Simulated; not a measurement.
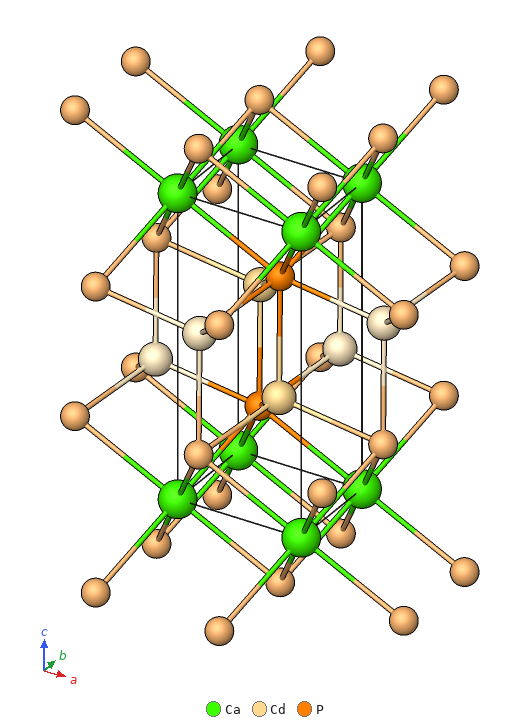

The crystal in a ball-and-stick representation, seen slightly off an axis. One unit cell is framed, with atoms on its boundary repeated. Bonded neighbours in the next cells are drawn too, in fainter colours.

CaCd₂P₂, a = 4.290 Å, b = 4.385 Å, c = 7.041 Å, α = 90.00°, β = 90.00°, γ = 122.22°. Strictly the space group is P-1 (No. 2, within 0.01 Å). It is a distorted form of a primitive hexagonal structure, space group P-3m1 (No. 164) within 0.45 Å: CaAl₂Si₂ type. The cell started as a structure as deposited in the Crystallography Open Database. The cell was then strained or its atoms displaced on purpose. An electronic-structure calculation with the program was run on it.

This one geometry was computed with an electronic-structure code (DFT, plane waves, PAW) at three levels of theory: HSE06, PBE and r2SCAN. It was relaxed with r2SCAN and then strained.

**How does the band gap change with the level of theory?**

PBE: a gap of 0.70 eV, direct; r2SCAN: a gap of 1.12 eV, indirect; HSE06: a gap of 1.42 eV, direct.

**Collect the results in a table.**

| level | cutoff (eV) | k-mesh of the run's cell | gap (eV) | pressure (GPa) |
| --- | --- | --- | --- | --- |
| HSE06 | 420 | 6×6×2 | 1.42 | 0.2 |
| PBE | 420 | 12×12×4 | 0.70 | 1.1 |
| r2SCAN | 500 | 12×12×4 | 1.12 | 0.1 |

Gaps are taken on the k-mesh or band path of each run.

Wall times with 5 atoms in the input: PBE single point, 20 s; r2SCAN single point, 55 s; HSE06 single point, 2.1 min. They ran on 4 threads of Arm Neoverse V1. Launch command: `dft run input.yaml --threads 4 --pin off --max-ram 4608MiB --backend cpu --events-out ev --progress --plain --runs-dir out`. The times give a sense of scale, and aren't a controlled comparison. The hosts were shared with other jobs. The program was a development build.
